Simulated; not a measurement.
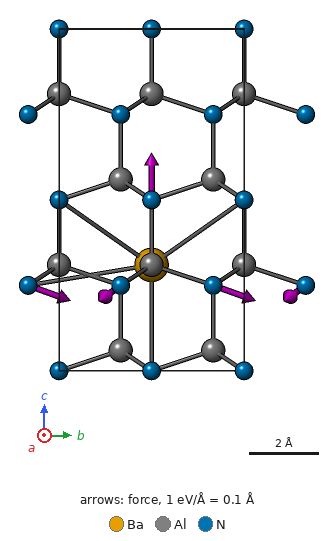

Starting geometry of a defect cell of composition BaAl₂₃N₂₄ (cell charge −1) with the computed forces as purple arrows. Style: ball-and-stick. Shown: the cell of the calculation (origin shifted), along the a axis.

Theory: DFT, PBE, plane-wave PAW, default files, scalar-relativistic. Set-up: plane-wave cutoff 420 eV; k-point mesh 3 × 4 × 2; occupations fermi dirac; smearing width 0.01 eV; no spin polarisation; atoms relaxed in a fixed cell; force threshold 0.03 eV/Å; at most 40 steps.

What follows when this structure is relaxed?

It isn't relaxed: the largest force vector, on N atoms, is 13.89 eV/Å. The final displacements follow the starting forces only in part (cosine between the two patterns 0.80). Over 6 accepted moves (8 points after the start) the energy falls by 11.252 eV per cell of the calculation. The largest force component goes from 14 to 0.025 eV/Å. The line search rejected the trial step at point 4 of the run, counted from 0. 1 step only repeated the SCF at the same geometry. An N atom moves most: 0.75 Å along +c. Largest moves by element: N 0.75 Å, Ba 0.22 Å, Al 0.18 Å. The lattice vectors keep their values. Near-neighbour distances that change, for instance: Al–N 3.088 → 2.158 Å, Ba–N 1.893 → 2.461 Å, Ba–N 1.894 → 2.371 Å, Ba–N 1.894 → 2.327 Å. New bonds form: Al–N (3.09 → 2.16 Å). Among the angles between lasting bonds that change: Ba–N–Al 108.4° → 87.9°, Ba–N–Al 110.5° → 91.9°, Ba–N–Al 108.4° → 90.4°.

Limits of the set-up: the periodic images lie only 6.2 Å apart, so the values are limited by the cell's size; the cell is charged, on a uniform background, and energies carry no finite-size correction.

Run time: the run behind this (48 atoms in its input) needed 15 min on one thread of AMD EPYC 7R43 (Zen 3), with a peak memory of 1.5 GiB. Launch command: `dft run input.yaml --threads 1 --pin off --max-ram 3072MiB --backend cpu --events-out ev --progress --plain --runs-dir out`. The host was shared, so the time is rough. The program was a development build.
